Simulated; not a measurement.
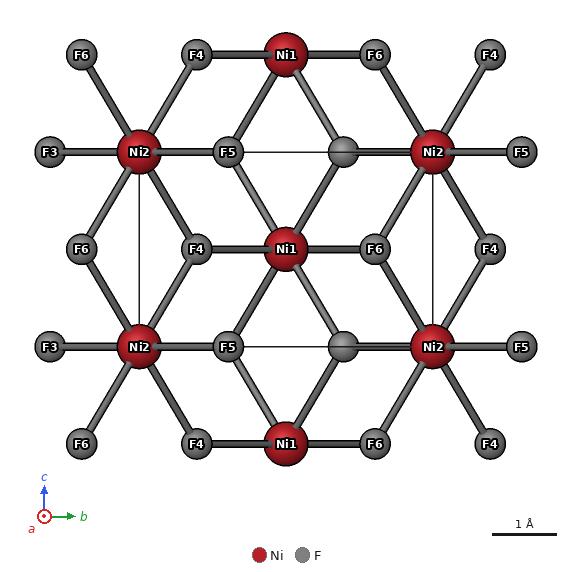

This is the input geometry for a relaxation of a crystal of NiF₂ (set up in P4_2/mnm). Style: ball-and-stick. Shown: the cell of the calculation, along the a axis.

Case: relaxed at 8 GPa.

These are results of an electronic-structure code, DFT PBE+U, scalar-relativistic, plane waves, PAW, not measurements.

The input:
```yaml
crystal:
  lattice:
    - [4.6405473932, 0.0, 0.0]
    - [0.0, 4.6405473932, 0.0]
    - [0.0, 0.0, 3.0773763471]
  atoms:
    - { symbol: Ni, position: [0.5, 0.5, 0.5], spin: 1.94 }
    - { symbol: Ni, position: [0.0, 0.0, 0.0], spin: 1.94 }
    - { symbol: F, position: [0.6962747535, 0.6962747535, 0.0] }
    - { symbol: F, position: [0.8037252465, 0.1962747535, 0.5] }
    - { symbol: F, position: [0.3037252465, 0.3037252465, 0.0] }
    - { symbol: F, position: [0.1962747535, 0.8037252465, 0.5] }
basis:
  ecutwfc: 420
kpoints:
  mp_grid: { grid: [6, 6, 8] }
hamiltonian:
  xc: pbe
  hubbard: { sites: [{ species: Ni, l: d, u_eff: 6.2 }] }
scf:
  occupations: { method: gaussian, width: 0.02 }
output:
  forces: true
  stress: true
  eigenvalues: true
  populations: true
magnetization:
  spin_polarized: true
relax:
  adjacent_minimum: "off"
  f_tol: 0.008
  max_steps: 50
  cell: { stress_tol: 0.08, p_target: 8.0 }
```

Command:
```bash
dft run input.yaml --threads 1 --pin off --max-ram 2560MiB --backend cpu --events-out ev --progress --plain --runs-dir out
```

**What does the optimiser find from here?**

No atom moves by more than 0.005 Å relative to the cell. The drawn cell changes as follows: a = b 4.641 → 4.634 Å (−0.1 %), c 3.077 → 3.093 Å (+0.5 %); the volume changes by +0.3 %. Near-neighbour distances that change, for instance: Ni1–F3 2.007 → 2.014 Å, Ni1–F4 1.993 → 1.988 Å. The space group stays P4_2/mnm (No. 136). After 2 accepted moves (3 points after the start) the energy has fallen by 1.7 meV per atom. With the target pressure of 8 GPa, the enthalpy E + pV changes by −0.3 meV per atom. Largest force component: 0.052 eV/Å at the start, 0.0029 eV/Å at the end. Pressure: 8.56 GPa at the start and 8.04 GPa at the end. The SCF was repeated once at an unchanged geometry on a basis and grid sized afresh for the cell, which shifted the energy by 0.2 meV per atom at most. The run may lie on a higher electronic state than the lowest, so the end point isn't shown to be the ground-state structure. The run took 120 s on 1 thread of Arm Neoverse V1, with other jobs on the host, peak memory 0.6 GiB.
